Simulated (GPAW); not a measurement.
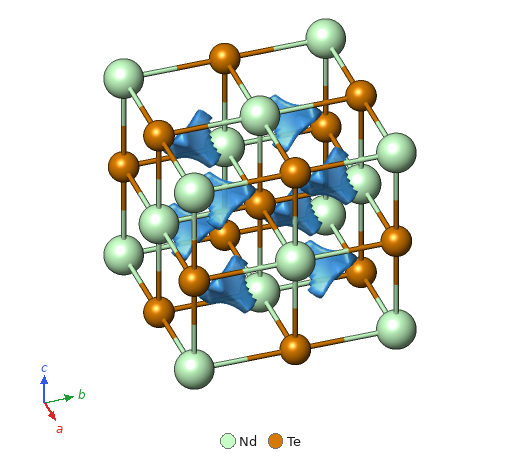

The blue surface encloses the points that the centre of a probe sphere of radius 0.35 Å can occupy in NdTe (Fm-3m, No. 225), computed on a grid of about 0.13 Å (1×1×1 cells shown, view from a free direction; pale faces close the region where the box cuts it).

Atoms are hard spheres with covalent radii (Cordero): Nd 2.01 Å, Te 1.38 Å.

Origin of the cell: an entry of the Crystallography Open Database, as set up for an electronic-structure calculation.

```xyz
8
Lattice="6.2620 0.0000 0.0000 0.0000 6.2620 0.0000 0.0000 0.0000 6.2620" Properties=species:S:1:pos:R:3 pbc="T T T"
Nd    0.0000    0.0000    0.0000
Te    3.1310    0.0000    0.0000
Nd    0.0000    3.1310    3.1310
Te    3.1310    3.1310    3.1310
Nd    3.1310    0.0000    3.1310
Te    0.0000    0.0000    3.1310
Nd    3.1310    3.1310    0.0000
Te    0.0000    3.1310    0.0000
```

> Describe the connectivity of the accessible space.

They are isolated pockets that do not connect across cells.

> What share of the cell can the probe's centre reach?

About 3.3 % of the volume (8.1 Å³ of 245.5 Å³).

> Give the largest included and the largest free sphere.

The largest sphere that fits anywhere has a diameter of 1.40 Å; the largest that can travel through the crystal, about 0.5 Å.

> How does the connectivity change as the probe shrinks?

Below a radius of about 0.27 Å the space forms a three-dimensional network. These are grid estimates, good to about 0.05 Å.

Cost: the PBE single point behind this (2 atoms in its input) needed 75 s of wall time on one thread of Arm Neoverse V2. The host was shared, so the time is rough.
